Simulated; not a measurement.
Consider CaGa₂.

Space group P6/mmm. The cell comes from a database of computed structures, not from a measurement.

```yaml
crystal:
  lattice:
    - [4.23886, 0.00000, 0.00000]
    - [-2.11943, 3.67096, 0.00000]
    - [0.00000, 0.00000, 4.41641]
  atoms:
    - { symbol: Ca, position: [0.00000, 0.00000, 0.00000] }
    - { symbol: Ga, position: [0.33333, 0.66667, 0.50000] }
    - { symbol: Ga, position: [0.66667, 0.33333, 0.50000] }
```

Method: DFT PBE, scalar-relativistic, plane waves, PAW.

What makes up the frontier states of this crystal?

The calculation finds no gap at the Fermi level. The states at the Fermi level: Ga 4p (over 95 %) by Löwdin projection on a minimal orbital set; in space Ga about 75 % and Ca about 25 %. The two measures disagree here: the projection uses a minimal set of atomic orbitals, while the spatial cells share out diffuse density by volume.

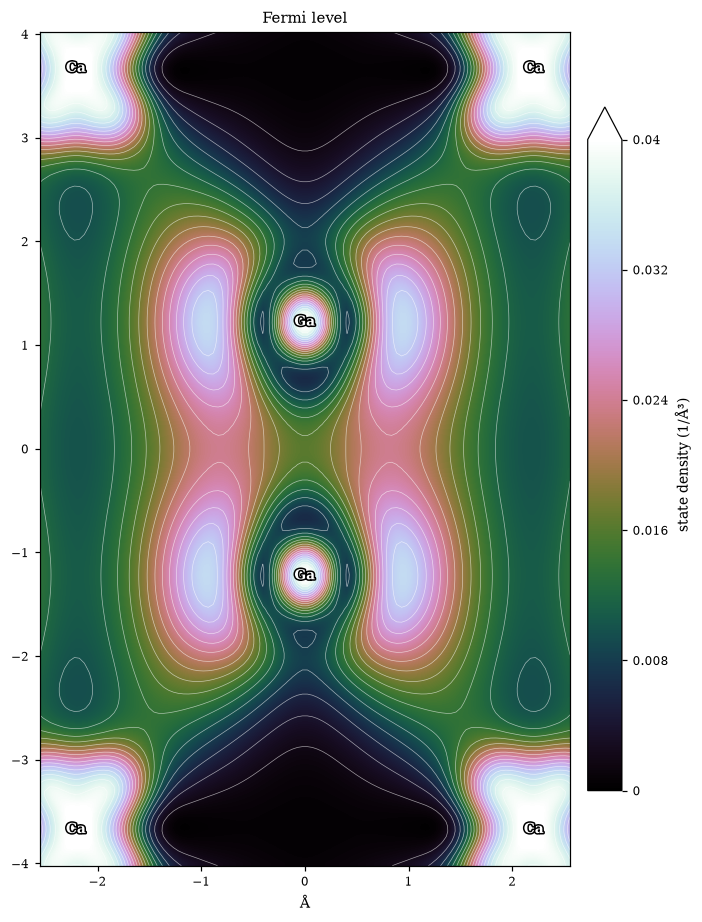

Computed densities of these states (window −0.25 to +0.25 eV about the Fermi level) on the (110) plane of the conventional cell.

The plotted fields are those of the smooth pseudo-waves, so they aren't physical inside the PAW spheres.

Cost: of two timed runs behind this (inputs of 3 atoms), the shorter took 1.6 s of wall time and the longer 6.6 s, on 2 threads of Intel Xeon 6975P-C (Granite Rapids). Launch command: `dft run input.yaml --threads 2 --pin off --max-ram 5120MiB --backend cpu --events-out ev --progress --plain --runs-dir out`. The hosts were shared, so the times are rough. The program was a development build.
